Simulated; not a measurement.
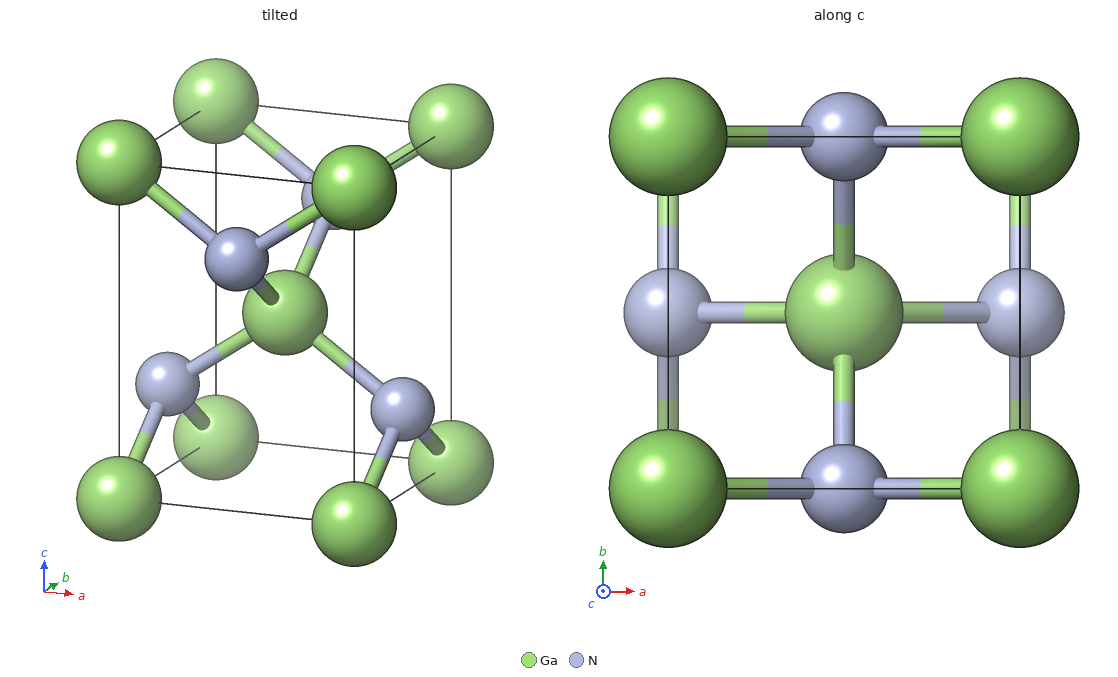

Structure drawing (ball-and-stick), viewed slightly off an axis and along the c axis. The conventional unit cell is drawn as a box.

GaN, space group I-4m2 (No. 119), a = 3.180 Å, b = 3.180 Å, c = 4.358 Å, α = 90.00°, β = 90.00°, γ = 90.00°. Source of the structure: a structure listed in the Materials Project. The cell was then strained or its atoms displaced on purpose. An electronic-structure calculation with the program was run on it.

This one geometry was computed with an electronic-structure code (DFT, plane waves, PAW) at three levels of theory: HSE06, PBE and r2SCAN. It was relaxed with r2SCAN and then strained.

Question: Which level gives the highest pressure at this volume, and what does that say about its equilibrium volume?

Answer: Highest: PBE (12.9 GPa), which points to the largest equilibrium volume. Lowest, with the smallest volume: HSE06 (6.6 GPa) and r2SCAN (6.6 GPa). Levels within 0.5 GPa of each other can't be told apart.

Question: How does the band gap change with the level of theory?

Answer: PBE: a gap of 1.86 eV, direct; r2SCAN: a gap of 2.28 eV, direct; HSE06: a gap of 3.14 eV, direct.

Question: Collect the results in a table.

Answer:
| level | cutoff (eV) | k-mesh of the run's cell | gap (eV) | pressure (GPa) |
| --- | --- | --- | --- | --- |
| HSE06 | 420 | 6×6×6 | 3.14 | 6.6 |
| PBE | 420 | 10×10×10 | 1.86 | 12.9 |
| r2SCAN | 500 | 10×10×10 | 2.28 | 6.6 |

Gaps are taken on the k-mesh, the band path or extra points of each run.

Wall-clock times with 2 atoms in the input: PBE single point, 2.1 s; r2SCAN single point, 4.1 s; HSE06 single point, 28 s. They ran on 4 threads of Arm Neoverse N1. Launch command: `dft run input.yaml --threads 4 --pin off --max-ram 3686MiB --backend cpu --events-out ev --progress --plain --runs-dir out`. The times give a sense of scale, and aren't a controlled comparison. The hosts were shared with other jobs. The program was a development build.
